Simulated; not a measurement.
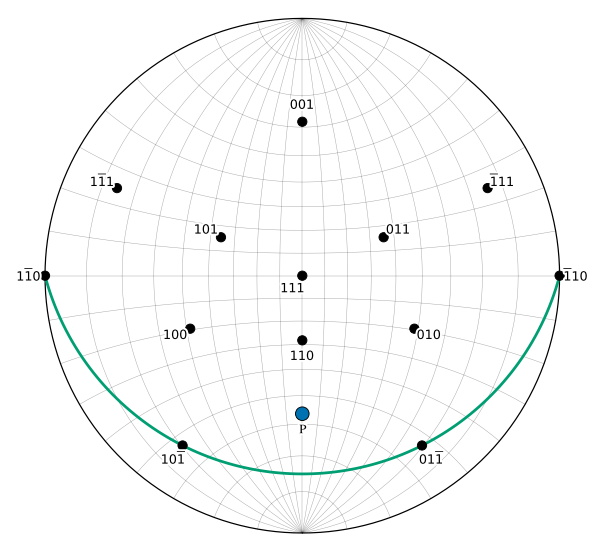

Stereographic projection of plane normals (upper hemisphere) centred on (1 1 1). Crystal: TiH2, the geometry relaxed at a target pressure of -2 GPa with the program, DFT PBE, scalar-relativistic, plane waves, PAW. Geometry calculated from the standardised cell; symmetry tolerance 0.002 Å.

a = 3.214 Å, b = 3.214 Å, c = 4.237 Å, α = 90.00°, β = 90.00°, γ = 90.00°.

Question: Index the pole marked P.

Answer: P is (1 1 −1), 56.4° from the centre.

Question: Which zone does the coloured great circle trace?

Answer: The zone [1 1 1]: its poles satisfy h + k + l = 0.

Question: What is the angle between the normals of (−1 1 0) and (0 1 −1), and what are their d_hkl = 1/|g|?

Answer: 55.7°; d = 2.273 Å and 2.561 Å.

Time and hardware: the run behind this (3 atoms in its input) took 22 s (wall time) on one thread (processor not recorded). The program was a development build.
